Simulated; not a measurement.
# Molecular dynamics, with input and output: CsCl (part 1 of 4)

- system: CsCl (Pm-3m, 16 atoms in the cell)
- method: DFT, r2SCAN, plane waves, PAW

The structure derives from a Materials Project entry. The run did not end well. The geometry comes from this level: r2SCAN. It belongs to a series of runs on one base structure; here: npt_langevin at 100 K.

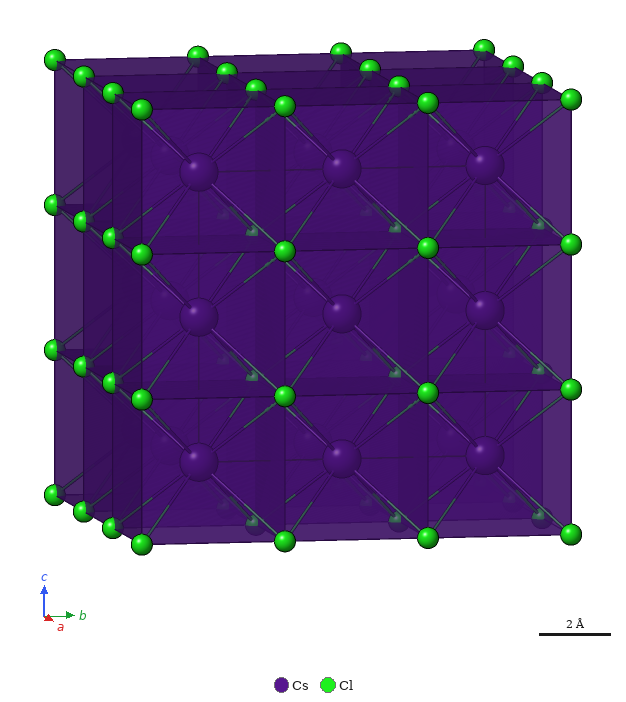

The input geometry (polyhedral view of the cell of the calculation, seen slightly off an axis; polyhedra are completed across the faces of the cell).

### Input file
```yaml
crystal:
  lattice:
    - [8.2736647987, 0.0, 0.0]
    - [0.0, 8.2736647987, 0.0]
    - [0.0, 0.0, 8.2736647987]
  atoms:
    - { symbol: Cs, position: [0.0, 0.0, 0.0] }
    - { symbol: Cl, position: [0.25, 0.25, 0.25] }
    - { symbol: Cs, position: [0.0, 0.0, 0.5] }
    - { symbol: Cl, position: [0.25, 0.25, 0.75] }
    - { symbol: Cs, position: [0.0, 0.5, 0.0] }
    - { symbol: Cl, position: [0.25, 0.75, 0.25] }
    - { symbol: Cs, position: [0.0, 0.5, 0.5] }
    - { symbol: Cl, position: [0.25, 0.75, 0.75] }
    - { symbol: Cs, position: [0.5, 0.0, 0.0] }
    - { symbol: Cl, position: [0.75, 0.25, 0.25] }
    - { symbol: Cs, position: [0.5, 0.0, 0.5] }
    - { symbol: Cl, position: [0.75, 0.25, 0.75] }
    - { symbol: Cs, position: [0.5, 0.5, 0.0] }
    - { symbol: Cl, position: [0.75, 0.75, 0.25] }
    - { symbol: Cs, position: [0.5, 0.5, 0.5] }
    - { symbol: Cl, position: [0.75, 0.75, 0.75] }
kpoints:
  mp_grid: { grid: [2, 2, 2] }
hamiltonian:
  xc: r2scan
scf:
  occupations: { method: fermi_dirac, width: 0.02 }
md:
  ensemble: npt_langevin
  temperature: 100
  timestep: 3.0
  n_steps: 40
  initial_velocities: maxwell_boltzmann
  seed: 63
```

Launched with:
```bash
dft run input.yaml --threads 4 --pin off --max-ram 5529MiB --backend cpu --events-out ev --progress --plain --runs-dir out
```

### Log
```
Warning: md: disabling space-group detection — thermal motion breaks the input geometry's symmetry, so no spatial operation reduces the k-mesh or symmetrises the density; time reversal is kept, so that k and −k are solved as one point where they differ and the mesh holds both, and exact exchange and, on two spinor components, a DFT+U term hold to it where the run has them: on two components no moment then forms, and a state that bears one, which a typed moment (crystal.atoms[].spin; refused beside efield: under a hybrid functional) reaches, can lie lower, under hf by electronvolts; crystal.symmetry.detect: false (a key that needs symmetry detection or time reversal refuses this as the deck is read) with time_reversal: false beside it drops time reversal too
Engine: dft, aarch64-unknown-linux-gnu
Pseudopotentials: kind: paw
Pseudopotential: Cs, paw, valence charge 9, recommended cutoff 500 eV (meta_gga), Cs.paw
Pseudopotential: Cl, paw, valence charge 7, recommended cutoff 500 eV (meta_gga), Cl.paw
Functional definition: r2SCAN
  parameter k0 = 0.174
  parameter k1 = 0.065
  parameter a1 = 4.9479
  exchange = r2scan_x(k0 = k0, k1 = k1, a1 = a1)
  correlation = r2scan_c
Crystal: 16 atoms, lattice volume = 566.362 Å³
Basis set: ecut = 500 eV (smoothed over ±3.0 %; plane waves to 520.2 eV, density to 2080.8 eV), 15275 PW (Γ), exchange–correlation on 256×256×256 points (64 copies of the dense FFT grid, shifted against one another)
Bands: 80, of which v1, the nominal top of the filled ones, is band 64 counted from 1 (63 counted from 0)
Symmetry: 1 space group operations
k-points: 8
Non-local potential: Cs, projectors of the file, l = 0: 3, l = 1: 2, l = 2: 2, l = 3: 2
Non-local potential: Cl, projectors of the file, l = 0: 2, l = 1: 2, l = 2: 2
PAW form: soft (Blöchl's): semilocal exchange-correlation on the pseudo side does not see the compensation charge
PAW frozen core: Cs, regenerated for the run's functional (the file was generated under x = pbe(κ = 0.804, μ = 0.2195149727645171), c = pbe(β = 0.06672455060314922))
PAW frozen core: Cl, regenerated for the run's functional (the file was generated under x = pbe(κ = 0.804, μ = 0.2195149727645171), c = pbe(β = 0.06672455060314922))
PAW one-centre angular grid: Cs, 302 points (default); XC on 160 Gauss nodes
PAW one-centre angular grid: Cl, 302 points (default); XC on 160 Gauss nodes
Initial density: superposition of atomic densities (neutral atoms: chi_scale 0, normalization atom), corrected by the library's trained network
Initial wavefunctions: pseudopotential atomic-orbital guess
Functional: x = r2scan, c = r2scan; τ floored in thin density (d = 2e-4 eV/Å³)
SCF iter   1: F=—  HF=-54191.381463 eV  |F-HF|=—  |Δ(HF+E_count)|=         —  Δρ=3.77e-3  dr2=7.12e-2  dr2_τ=1.08e-2  ethr=1.77e-3  ⟨swp⟩=13.0  Hψ=3697  notcnv=0  defer=1
preconditioner: auto → Resta (q_TF=auto, 2.129 Å⁻¹)  ε∞=2.8  [insulator: Δε(μ)=5.960 eV  Ē_g=12.178 eV  σ=0.020 eV  W_gap=1.00  n_scr=80 (ndim 8)  ℏωp=16.5 eV  f_vac=0.000  D(μ)=0.00/eV (n_scr^D=0)  ε∞_Penn≈2.8]
SCF iter   2: F=—  HF=-54191.510552 eV  |F-HF|=—  |Δ(HF+E_count)|=   1.29e-1  Δρ=1.85e-3  dr2=1.70e-2  dr2_τ=7.01e-4  ethr=5.56e-5  ⟨swp⟩=3.1  Hψ=1317  notcnv=0  defer=67
SCF iter   3: F=—  HF=-54191.505044 eV  |F-HF|=—  |Δ(HF+E_count)|=   5.51e-3  Δρ=3.47e-4  dr2=5.00e-4  dr2_τ=1.50e-4  ethr=1.33e-5  ⟨swp⟩=4.4  Hψ=1352  notcnv=0  defer=67
SCF iter   4: F=—  HF=-54191.505192 eV  |F-HF|=—  |Δ(HF+E_count)|=   1.49e-4  Δρ=9.49e-5  dr2=4.79e-5  dr2_τ=3.82e-6  ethr=3.91e-7  ⟨swp⟩=2.8  Hψ=1121  notcnv=0  defer=67
SCF iter   5: F=—  HF=-54191.505239 eV  |F-HF|=—  |Δ(HF+E_count)|=   4.63e-5  Δρ=1.45e-5  dr2=1.28e-6  dr2_τ=5.69e-8  ethr=3.74e-8  ⟨swp⟩=2.1  Hψ=973  notcnv=0  defer=67
SCF iter   6: F=—  HF=-54191.505660 eV  |F-HF|=—  |Δ(HF+E_count)|=   4.21e-4  Δρ=1.53e-6  dr2=1.31e-8  dr2_τ=1.86e-9  ethr=1.25e-11  ⟨swp⟩=3.2  Hψ=2743  notcnv=0
SCF iter   7: F=-54191.505660 eV  HF=-54191.505660 eV  |F-HF|=4.07e-10  |Δ(HF+E_count)|=   2.65e-8  Δρ=3.00e-7  dr2=6.65e-10  dr2_τ=5.83e-11  ethr=1.03e-11  ⟨swp⟩=2.0  Hψ=2199  notcnv=0
SCF 1 converged in 7 iterations: F = -54191.505660 eV  dr2 = 6.65e-10
  greatest PAW one-centre occupation: 0.928 electrons in one spin orbital (limit 2), on the Cl atom at site 3 (counted from 0), in its partial waves of l = 0
md step     0: t =     0.00 fs  T =    93.7 K  F+E_penalty+E_count = -54191.50565967 eV  E_kin = 0.193890 eV  conserved = -54191.36639695 eV  P_inst = 0.0869 GPa  V = 566.3616 Å³  selection 1  (7 SCF iters)
Crystal: 16 atoms, lattice volume = 566.422 Å³
Initial density: handed on by an earlier stage of this run
Initial wavefunctions: those handed on with the density
iter 1 solved again at ethr=4.84e-7 eV; its pass at ethr=3.10e-3 eV (dr2=6.20e-4 eV) is discarded
SCF iter   1: F=—  HF=-54191.504869 eV  |F-HF|=—  |Δ(HF+E_count)|=         —  Δρ=3.30e-4  dr2=7.28e-4  dr2_τ=6.56e-3  ethr=4.84e-7  ⟨swp⟩=8.8  Hψ=4080  notcnv=8
automatic band count: iteration 1 solves 74 bands in place of 80: the levels show a gap, and the empty bands left out lie too high to hold charge; the band table lists the bands solved (type scf.n_extra_bands for more)
preconditioner: auto → Resta (q_TF=auto, 2.129 Å⁻¹)  ε∞=2.9  [insulator: Δε(μ)=5.910 eV  Ē_g=11.895 eV  σ=0.020 eV  W_gap=1.00  n_scr=80 (ndim 8)  ℏωp=16.5 eV  f_vac=0.000  D(μ)=0.00/eV (n_scr^D=0)  ε∞_Penn≈2.9]
SCF iter   2: F=—  HF=-54191.504692 eV  |F-HF|=—  |Δ(HF+E_count)|=   1.76e-4  Δρ=1.03e-4  dr2=5.81e-5  dr2_τ=7.37e-6  ethr=4.84e-7  ⟨swp⟩=2.0  Hψ=1190  notcnv=0
SCF iter   3: F=—  HF=-54191.504687 eV  |F-HF|=—  |Δ(HF+E_count)|=   5.68e-6  Δρ=3.68e-5  dr2=7.12e-6  dr2_τ=3.85e-7  ethr=4.54e-8  ⟨swp⟩=2.0  Hψ=961  notcnv=0
SCF iter   4: F=—  HF=-54191.505117 eV  |F-HF|=—  |Δ(HF+E_count)|=   4.31e-4  Δρ=6.29e-6  dr2=4.92e-7  dr2_τ=1.97e-8  ethr=5.56e-9  ⟨swp⟩=2.0  Hψ=1038  notcnv=0
SCF iter   5: F=—  HF=-54191.505117 eV  |F-HF|=—  |Δ(HF+E_count)|=   1.08e-7  Δρ=1.88e-6  dr2=2.11e-8  dr2_τ=9.96e-10  ethr=3.85e-10  ⟨swp⟩=2.5  Hψ=1043  notcnv=0
SCF iter   6: F=-54191.505117 eV  HF=-54191.505117 eV  |F-HF|=1.89e-10  |Δ(HF+E_count)|=   8.80e-9  Δρ=3.72e-7  dr2=6.05e-10  dr2_τ=5.65e-11  ethr=1.25e-11  ⟨swp⟩=4.0  Hψ=2131  notcnv=0
SCF 2 converged in 6 iterations: F = -54191.505117 eV  dr2 = 6.05e-10
md step     1: t =     3.00 fs  T =    97.0 K  F+E_penalty+E_count = -54191.50511736 eV  E_kin = 0.200576 eV  conserved = -54191.36640046 eV  P_inst = 0.0868 GPa  V = 566.4216 Å³  selection 1  (6 SCF iters)
[... from here on the SCF iterations and repeated set-up lines of each step are left out, up to the last step ...]
SCF 3 converged in 6 iterations: F = -54191.503491 eV  dr2 = 6.45e-10
md step     2: t =     6.00 fs  T =   101.0 K  F+E_penalty+E_count = -54191.50349053 eV  E_kin = 0.208940 eV  conserved = -54191.36639258 eV  P_inst = 0.0892 GPa  V = 566.4524 Å³  selection 1  (6 SCF iters)
SCF 4 converged in 6 iterations: F = -54191.500853 eV  dr2 = 6.91e-10
md step     3: t =     9.00 fs  T =   103.5 K  F+E_penalty+E_count = -54191.50085342 eV  E_kin = 0.214119 eV  conserved = -54191.36639591 eV  P_inst = 0.0924 GPa  V = 566.4751 Å³  selection 1  (6 SCF iters)
SCF 5 converged in 6 iterations: F = -54191.497155 eV  dr2 = 7.70e-10
md step     4: t =    12.00 fs  T =   119.3 K  F+E_penalty+E_count = -54191.49715479 eV  E_kin = 0.246655 eV  conserved = -54191.36640481 eV  P_inst = 0.0975 GPa  V = 566.6375 Å³  selection 1  (6 SCF iters)
SCF 6 converged in 4 iterations: F = -54191.492411 eV  dr2 = 1.05e-8
md step     5: t =    15.00 fs  T =   112.3 K  F+E_penalty+E_count = -54191.49241121 eV  E_kin = 0.232196 eV  conserved = -54191.36639852 eV  P_inst = 0.0939 GPa  V = 566.8333 Å³  selection 1  (4 SCF iters)
SCF 7 converged in 4 iterations: F = -54191.487097 eV  dr2 = 1.27e-8
md step     6: t =    18.00 fs  T =    99.3 K  F+E_penalty+E_count = -54191.48709657 eV  E_kin = 0.205378 eV  conserved = -54191.36637781 eV  P_inst = 0.0878 GPa  V = 567.0616 Å³  selection 1  (4 SCF iters)
SCF 8 converged in 4 iterations: F = -54191.481484 eV  dr2 = 8.81e-9
md step     7: t =    21.00 fs  T =    89.6 K  F+E_penalty+E_count = -54191.48148386 eV  E_kin = 0.185264 eV  conserved = -54191.36636724 eV  P_inst = 0.0806 GPa  V = 567.3668 Å³  selection 1  (4 SCF iters)
SCF 9 converged in 5 iterations: F = -54191.475554 eV  dr2 = 7.24e-10
md step     8: t =    24.00 fs  T =    91.2 K  F+E_penalty+E_count = -54191.47555373 eV  E_kin = 0.188615 eV  conserved = -54191.36636440 eV  P_inst = 0.0742 GPa  V = 567.7993 Å³  selection 1  (5 SCF iters)
SCF 10 converged in 4 iterations: F = -54191.469570 eV  dr2 = 7.56e-9
md step     9: t =    27.00 fs  T =    79.8 K  F+E_penalty+E_count = -54191.46956962 eV  E_kin = 0.164948 eV  conserved = -54191.36635207 eV  P_inst = 0.0595 GPa  V = 568.3348 Å³  selection 1  (4 SCF iters)
SCF 11 converged in 6 iterations: F = -54191.463381 eV  dr2 = 6.69e-10
md step    10: t =    30.00 fs  T =    84.3 K  F+E_penalty+E_count = -54191.46338071 eV  E_kin = 0.174389 eV  conserved = -54191.36635605 eV  P_inst = 0.0508 GPa  V = 568.8857 Å³  selection 1  (6 SCF iters)
SCF 12 converged in 4 iterations: F = -54191.456923 eV  dr2 = 1.10e-8
md step    11: t =    33.00 fs  T =    84.3 K  F+E_penalty+E_count = -54191.45692289 eV  E_kin = 0.174417 eV  conserved = -54191.36635423 eV  P_inst = 0.0394 GPa  V = 569.4768 Å³  selection 1  (4 SCF iters)
SCF 13 converged in 4 iterations: F = -54191.450532 eV  dr2 = 1.16e-8
md step    12: t =    36.00 fs  T =    75.5 K  F+E_penalty+E_count = -54191.45053150 eV  E_kin = 0.156046 eV  conserved = -54191.36634370 eV  P_inst = 0.0273 GPa  V = 569.9846 Å³  selection 1  (4 SCF iters)
SCF 14 converged in 4 iterations: F = -54191.443932 eV  dr2 = 1.54e-8
md step    13: t =    39.00 fs  T =    78.7 K  F+E_penalty+E_count = -54191.44393240 eV  E_kin = 0.162780 eV  conserved = -54191.36634857 eV  P_inst = 0.0194 GPa  V = 570.5258 Å³  selection 1  (4 SCF iters)
SCF 15 converged in 4 iterations: F = -54191.436791 eV  dr2 = 9.33e-9
md step    14: t =    42.00 fs  T =    74.7 K  F+E_penalty+E_count = -54191.43679065 eV  E_kin = 0.154499 eV  conserved = -54191.36635358 eV  P_inst = 0.0036 GPa  V = 571.2512 Å³  selection 1  (4 SCF iters)
SCF 16 converged in 4 iterations: F = -54191.429269 eV  dr2 = 1.40e-8
md step    15: t =    45.00 fs  T =    79.2 K  F+E_penalty+E_count = -54191.42926949 eV  E_kin = 0.163748 eV  conserved = -54191.36634865 eV  P_inst = -0.0101 GPa  V = 572.0361 Å³  selection 1  (4 SCF iters)
SCF 17 converged in 4 iterations: F = -54191.421496 eV  dr2 = 8.34e-9
md step    16: t =    48.00 fs  T =    81.5 K  F+E_penalty+E_count = -54191.42149590 eV  E_kin = 0.168574 eV  conserved = -54191.36635252 eV  P_inst = -0.0249 GPa  V = 572.8497 Å³  selection 1  (4 SCF iters)
SCF 18 converged in 4 iterations: F = -54191.413891 eV  dr2 = 1.10e-8
md step    17: t =    51.00 fs  T =    76.9 K  F+E_penalty+E_count = -54191.41389102 eV  E_kin = 0.159120 eV  conserved = -54191.36633956 eV  P_inst = -0.0416 GPa  V = 573.6404 Å³  selection 1  (4 SCF iters)
SCF 19 converged in 4 iterations: F = -54191.406879 eV  dr2 = 9.15e-9
md step    18: t =    54.00 fs  T =    75.0 K  F+E_penalty+E_count = -54191.40687950 eV  E_kin = 0.155177 eV  conserved = -54191.36633400 eV  P_inst = -0.0562 GPa  V = 574.3819 Å³  selection 1  (4 SCF iters)
SCF 20 converged in 4 iterations: F = -54191.400902 eV  dr2 = 1.23e-8
md step    19: t =    57.00 fs  T =    67.2 K  F+E_penalty+E_count = -54191.40090166 eV  E_kin = 0.138984 eV  conserved = -54191.36632752 eV  P_inst = -0.0722 GPa  V = 575.0597 Å³  selection 1  (4 SCF iters)
SCF 21 converged in 5 iterations: F = -54191.395725 eV  dr2 = 1.10e-8
md step    20: t =    60.00 fs  T =    70.0 K  F+E_penalty+E_count = -54191.39572545 eV  E_kin = 0.144815 eV  conserved = -54191.36632242 eV  P_inst = -0.0829 GPa  V = 575.6625 Å³  selection 1  (5 SCF iters)
SCF 22 converged in 4 iterations: F = -54191.390443 eV  dr2 = 1.14e-8
md step    21: t =    63.00 fs  T =    77.3 K  F+E_penalty+E_count = -54191.39044343 eV  E_kin = 0.159916 eV  conserved = -54191.36632500 eV  P_inst = -0.0884 GPa  V = 576.1593 Å³  selection 1  (4 SCF iters)
SCF 23 converged in 4 iterations: F = -54191.385143 eV  dr2 = 1.46e-8
md step    22: t =    66.00 fs  T =    77.4 K  F+E_penalty+E_count = -54191.38514280 eV  E_kin = 0.160059 eV  conserved = -54191.36633036 eV  P_inst = -0.0932 GPa  V = 576.5499 Å³  selection 1  (4 SCF iters)
SCF 24 converged in 4 iterations: F = -54191.380461 eV  dr2 = 1.36e-8
md step    23: t =    69.00 fs  T =    71.1 K  F+E_penalty+E_count = -54191.38046089 eV  E_kin = 0.146999 eV  conserved = -54191.36632456 eV  P_inst = -0.1038 GPa  V = 577.0214 Å³  selection 1  (4 SCF iters)
SCF 25 converged in 4 iterations: F = -54191.376062 eV  dr2 = 1.57e-8
md step    24: t =    72.00 fs  T =    74.1 K  F+E_penalty+E_count = -54191.37606154 eV  E_kin = 0.153254 eV  conserved = -54191.36632249 eV  P_inst = -0.1150 GPa  V = 577.6149 Å³  selection 1  (4 SCF iters)
SCF 26 converged in 5 iterations: F = -54191.371104 eV  dr2 = 8.02e-10
md step    25: t =    75.00 fs  T =    70.2 K  F+E_penalty+E_count = -54191.37110420 eV  E_kin = 0.145278 eV  conserved = -54191.36632905 eV  P_inst = -0.1321 GPa  V = 578.3353 Å³  selection 1  (5 SCF iters)
SCF 27 converged in 4 iterations: F = -54191.366143 eV  dr2 = 9.41e-9
md step    26: t =    78.00 fs  T =    72.5 K  F+E_penalty+E_count = -54191.36614265 eV  E_kin = 0.149863 eV  conserved = -54191.36633127 eV  P_inst = -0.1502 GPa  V = 579.1587 Å³  selection 1  (4 SCF iters)
SCF 28 converged in 5 iterations: F = -54191.361417 eV  dr2 = 7.32e-10
md step    27: t =    81.00 fs  T =    71.5 K  F+E_penalty+E_count = -54191.36141730 eV  E_kin = 0.147815 eV  conserved = -54191.36633726 eV  P_inst = -0.1688 GPa  V = 579.9529 Å³  selection 1  (5 SCF iters)
SCF 29 converged in 4 iterations: F = -54191.357195 eV  dr2 = 7.69e-9
md step    28: t =    84.00 fs  T =    71.5 K  F+E_penalty+E_count = -54191.35719469 eV  E_kin = 0.147941 eV  conserved = -54191.36633689 eV  P_inst = -0.1854 GPa  V = 580.6801 Å³  selection 1  (4 SCF iters)
SCF 30 converged in 5 iterations: F = -54191.353548 eV  dr2 = 6.83e-10
md step    29: t =    87.00 fs  T =    73.3 K  F+E_penalty+E_count = -54191.35354824 eV  E_kin = 0.151584 eV  conserved = -54191.36634423 eV  P_inst = -0.2014 GPa  V = 581.3886 Å³  selection 1  (5 SCF iters)
SCF 31 converged in 6 iterations: F = -54191.349788 eV  dr2 = 4.88e-10
md step    30: t =    90.00 fs  T =    75.6 K  F+E_penalty+E_count = -54191.34978842 eV  E_kin = 0.156382 eV  conserved = -54191.36634873 eV  P_inst = -0.2195 GPa  V = 582.1699 Å³  selection 1  (6 SCF iters)
SCF 32 converged in 4 iterations: F = -54191.346385 eV  dr2 = 1.01e-8
md step    31: t =    93.00 fs  T =    76.1 K  F+E_penalty+E_count = -54191.34638523 eV  E_kin = 0.157329 eV  conserved = -54191.36634350 eV  P_inst = -0.2394 GPa  V = 582.9731 Å³  selection 1  (4 SCF iters)
SCF 33 converged in 4 iterations: F = -54191.344178 eV  dr2 = 1.41e-8
```

Timing: the r2SCAN dynamics run behind this (16 atoms in its input) was stopped at its time limit after 7.6 min of wall time on 4 threads of Arm Neoverse V1, with a peak memory of 2.9 GiB. The host was shared with other jobs. The program was a development build.
